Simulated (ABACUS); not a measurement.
**Run report: Au, band-structure run (part 2 of 2)**

Continued. System: Au (Fm-3m, 1 atom in the cell). Method: Kohn-Sham DFT of a periodic cell, BLYP, PseudoDojo NC SR 0.5 PBE stringent, no spin polarisation (ABACUS 3.10.1); cutoff 1360.57 eV, 10×10×10 k-mesh, fermi-dirac of 0.05 eV. The structure derives from an entry of the Crystallography Open Database.

Geometry of the input (Å; fractional positions):
```
2.8779  0.0000  0.0000
1.4390  2.4924  0.0000
1.4390  0.8308  2.3498
Au 0.0000  0.0000  0.0000
```

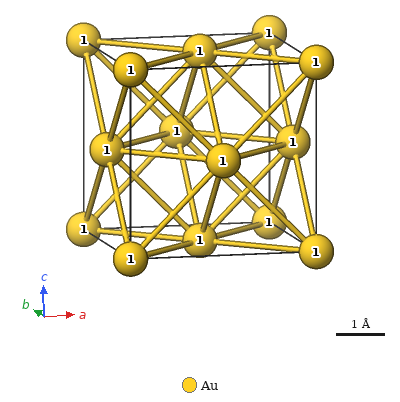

Fig. 1: The input geometry (ball-and-stick view of the cell 4 times as large as that of the calculation, set on its symmetry axes, seen slightly off an axis; atoms are numbered from 1 in the order of the input).

### Log, continued
```
 -------------------------------------------

 SETUP SEARCHING RADIUS FOR PROGRAM TO SEARCH ADJACENT ATOMS
                  longest orb rcut (Bohr) = 7
   longest nonlocal projector rcut (Bohr) = 1.62
                     search radius (Bohr) = 17.2
              searching radius is (Bohr)) = 17.2
         searching radius unit is (Bohr)) = 1.89
                         PeriodicBoundary = 1
                        Radius(unit:lat0) = 9.12
                                   glayer = [ 5, 5, 5 ]
                             glayer_minus = [ 4, 4, 4 ]

Find the coordinate range of the input atom(unit:lat0).
                                  min_tau = [ -23, -13.3, -9.4 ]
                                  max_tau = [ 23, 13.3, 9.4 ]
                                BoxNumber = [ 9, 9, 9 ]

 SETUP EXTENDED REAL SPACE GRID FOR GRID INTEGRATION
                          real space grid = [ 36, 36, 36 ]
                 big cell numbers in grid = [ 12, 12, 12 ]
             meshcell numbers in big cell = [ 3, 3, 3 ]
                        extended fft grid = [ 19, 19, 19 ]
                dimension of extened grid = [ 51, 51, 51 ]
                            UnitCellTotal = 125
              Atom number in sub-FFT-grid = 1
    Local orbitals number in sub-FFT-grid = 26
                                ParaV.nnr = 15717
                                 init_chg = atomic

 LCAO ALGORITHM --------------- ION=   1  ELEC=   1--------------------------------

 Density error is 0.0419141184063
----------------------------------------------------------
     Energy           Rydberg                 eV
----------------------------------------------------------
 E_KohnSham     -295.9629832281      -4026.7829689812
 E_Harris       -298.5691591329      -4062.2418112762
 E_Fermi        1.6240958712         22.0969579460
----------------------------------------------------------

 LCAO ALGORITHM --------------- ION=   1  ELEC=   2--------------------------------

 Density error is 0.01582322732
----------------------------------------------------------
     Energy           Rydberg                 eV
----------------------------------------------------------
 E_KohnSham     -295.9772836815      -4026.9775366308
 E_Harris       -294.8340984065      -4011.4237030218
 E_Fermi        1.5676631982         21.3291520405
----------------------------------------------------------

 LCAO ALGORITHM --------------- ION=   1  ELEC=   3--------------------------------

 Density error is 0.00306825410621
----------------------------------------------------------
     Energy           Rydberg                 eV
----------------------------------------------------------
 E_KohnSham     -295.9794327916      -4027.0067767739
 E_Harris       -296.0070909930      -4027.3830859098
 E_Fermi        1.5840336918         21.5518840320
----------------------------------------------------------

 LCAO ALGORITHM --------------- ION=   1  ELEC=   4--------------------------------

 Density error is 0.000133902751809
----------------------------------------------------------
     Energy           Rydberg                 eV
----------------------------------------------------------
 E_KohnSham     -295.9794343145      -4027.0067974937
 E_Harris       -295.9838608645      -4027.0670237959
 E_Fermi        1.5830006246         21.5378284323
----------------------------------------------------------

 LCAO ALGORITHM --------------- ION=   1  ELEC=   5--------------------------------

 Density error is 4.72234427133e-05
----------------------------------------------------------
     Energy           Rydberg                 eV
----------------------------------------------------------
 E_KohnSham     -295.9794343511      -4027.0067979918
 E_Harris       -295.9767278168      -4026.9699737031
 E_Fermi        1.5828641663         21.5359718213
----------------------------------------------------------

 LCAO ALGORITHM --------------- ION=   1  ELEC=   6--------------------------------

 Density error is 2.86148113073e-06
----------------------------------------------------------
     Energy           Rydberg                 eV
----------------------------------------------------------
 E_KohnSham     -295.9794343599      -4027.0067981119
 E_Harris       -295.9792839667      -4027.0047519066
 E_Fermi        1.5829068513         21.5365525812
----------------------------------------------------------

 LCAO ALGORITHM --------------- ION=   1  ELEC=   7--------------------------------

 Density error is 1.67106459173e-07
----------------------------------------------------------
     Energy           Rydberg                 eV
----------------------------------------------------------
 E_KohnSham     -295.9794343599      -4027.0067981115
 E_Harris       -295.9794244695      -4027.0066635462
 E_Fermi        1.5829093344         21.5365863653
----------------------------------------------------------

 LCAO ALGORITHM --------------- ION=   1  ELEC=   8--------------------------------

 Density error is 1.30697804905e-08
----------------------------------------------------------
     Energy           Rydberg                 eV
----------------------------------------------------------
 E_KohnSham     -295.9794343600      -4027.0067981135
 E_KS(sigma->0) -295.9792994295      -4027.0049622898
 E_Harris       -295.9794352269      -4027.0068099082
 E_band         -14.0942110664       -191.7615793180
 E_one_elec     -80.8342689848       -1099.8066518573
 E_Hartree      51.8111533442        704.9269054335
 E_xc           -51.7570727623       -704.1911013677
 E_Ewald        -215.1989760962      -2927.9322786745
 E_entropy(-TS) -0.0002698610        -0.0036716475
 E_descf        0.0000000000         0.0000000000
 E_exx          0.0000000000         0.0000000000
 E_Fermi        1.5829095188         21.5365888737
----------------------------------------------------------

 charge density convergence is achieved
 final etot is -4027.0067981 eV
 EFERMI = 21.536588874 eV

 STATE ENERGY(eV) AND OCCUPATIONS    NSPIN == 1
 1/47 kpoint (Cartesian) = 0.0000 0.0000 0.0000 (481 pws)
       1       -84.1403     0.00200000
       2       -35.3736     0.00200000
       3       -35.3736     0.00200000
       4       -35.3736     0.00200000
       5        11.6270     0.00200000
       6        16.7233     0.00200000
       7        16.7233     0.00200000
       8        16.7233     0.00200000
       9        18.2625     0.00200000
      10        18.2625     0.00200000
      11        36.4592        0.00000
      12        40.3966        0.00000
      13        40.3966        0.00000
      14        40.3966        0.00000
      15        51.4827        0.00000
      16        51.4827        0.00000
      17        51.4827        0.00000
      18        51.9995        0.00000
      19        51.9995        0.00000
      20        51.9995        0.00000

 2/47 kpoint (Cartesian) = 0.034747 0.020061 0.014186 (480 pws)
       1       -84.1391      0.0160000
       2       -35.3957      0.0160000
       3       -35.3770      0.0160000
       4       -35.3770      0.0160000
       5        11.9773      0.0160000
       6        16.6199      0.0160000
       7        16.8376      0.0160000
       8        16.8376      0.0160000
       9        18.2150      0.0160000
      10        18.2150      0.0160000
      11        36.8388        0.00000
      12        38.7651        0.00000
      13        40.8427        0.00000
      14        40.8427        0.00000
      15        47.4810        0.00000
      16        48.9826        0.00000
      17        48.9826        0.00000
      18        53.4512        0.00000
      19        53.4512        0.00000
      20        54.3390        0.00000

 3/47 kpoint (Cartesian) = 0.069495 0.040123 0.028371 (480 pws)
       1       -84.1360      0.0160000
       2       -35.4532      0.0160000
       3       -35.3857      0.0160000
       4       -35.3857      0.0160000
       5        12.9075      0.0160000
       6        16.5010      0.0160000
       7        17.0125      0.0160000
       8        17.0125      0.0160000
       9        18.2570      0.0160000
      10        18.2570      0.0160000
      11        34.9460        0.00000
      12        37.8312        0.00000
      13        41.8162        0.00000
      14        41.8162        0.00000
      15        44.7125        0.00000
      16        46.0607        0.00000
      17        46.0607        0.00000
      18        54.2890        0.00000
      19        54.2890        0.00000
      20        56.2855        0.00000

 4/47 kpoint (Cartesian) = 0.10424 0.060184 0.042557 (474 pws)
       1       -84.1321      0.0160000
       2       -35.5237      0.0160000
       3       -35.3965      0.0160000
       4       -35.3965      0.0160000
       5        13.8380      0.0160000
       6        16.9395      0.0160000
       7        16.9395      0.0160000
       8        17.0711      0.0160000
       9        18.6901      0.0160000
      10        18.6901      0.0160000
      11        30.9115    5.94762e-84
      12        37.3245        0.00000
      13        41.1661        0.00000
      14        41.1661        0.00000
      15        45.7768        0.00000
      16        45.7768        0.00000
      17        45.7875        0.00000
      18        54.5095        0.00000
      19        54.5095        0.00000
      20        56.9503        0.00000

 5/47 kpoint (Cartesian) = 0.13899 0.080245 0.056742 (473 pws)
       1       -84.1290      0.0160000
       2       -35.5804      0.0160000
       3       -35.4052      0.0160000
       4       -35.4052      0.0160000
       5        14.1068      0.0160000
       6        16.7644      0.0160000
       7        16.7644      0.0160000
       8        18.9778      0.0160000
       9        19.2442      0.0160000
      10        19.2442      0.0160000
      11        26.9690    1.04493e-49
      12        36.5116        0.00000
      13        39.4383        0.00000
      14        39.4383        0.00000
      15        47.5667        0.00000
      16        47.5667        0.00000
      17        48.5615        0.00000
      18        54.2018        0.00000
      19        54.2018        0.00000
      20        56.6799        0.00000

 6/47 kpoint (Cartesian) = 0.17374 0.10031 0.070928 (471 pws)
       1       -84.1278     0.00800000
       2       -35.6020     0.00800000
       3       -35.4086     0.00800000
       4       -35.4086     0.00800000
       5        14.1107     0.00800000
       6        16.6880     0.00800000
       7        16.6880     0.00800000
       8        19.4902     0.00800000
       9        19.4902     0.00800000
      10        20.7437     0.00800000
      11        24.5724    3.42036e-29
      12        36.2134        0.00000
      13        38.7379        0.00000
      14        38.7379        0.00000
      15        48.5408        0.00000
      16        48.5408        0.00000
      17        49.0395        0.00000
      18        53.8793        0.00000
      19        53.8793        0.00000
      20        56.5913        0.00000

[... levels at 41 further k points ...]

 correction force for each atom along direction 1 is -4.29243e-14
 correction force for each atom along direction 2 is 2.15592e-14
 correction force for each atom along direction 3 is 7.43871e-14
------------------------------------------------------------------------------------------
 TOTAL-FORCE (eV/Angstrom)
------------------------------------------------------------------------------------------
                       Au1         0.0000000000         0.0000000000         0.0000000000
------------------------------------------------------------------------------------------

----------------------------------------------------------------
 TOTAL-STRESS (KBAR)
----------------------------------------------------------------
       242.6561737096         0.0000000000        -0.0000000000
         0.0000000000       242.6561737049        -0.0000000034
        -0.0000000000        -0.0000000034       242.6561737029
----------------------------------------------------------------
 TOTAL-PRESSURE: 242.656174 KBAR

 --------------------------------------------
 !FINAL_ETOT_IS -4027.0067981134970978 eV
 --------------------------------------------
```

### Summary

| quantity | value |
| --- | --- |
| outcome | converged |
| space group (tolerance 0.01 Å) | Fm-3m (225) |
| electrons treated | 19 |
| free energy | −4027.0068 eV |
| Fermi energy of the self-consistent step | 21.537 eV |
| gap on the k-point mesh | none (metallic) |
| pressure | 24.27 GPa |
| largest force (length of the vector) | under 0.001 eV/Å |

### Notes

Points of doubt noted for this run: home made orbitals. Spin–orbit coupling is left out, which matters for Au. The cell is under a pressure of 24 GPa at this level, so it is not at its volume of zero pressure.

Hardware used: 4 MPI ranks of Intel Xeon 6975P-C (Granite Rapids). The host was shared with other jobs.
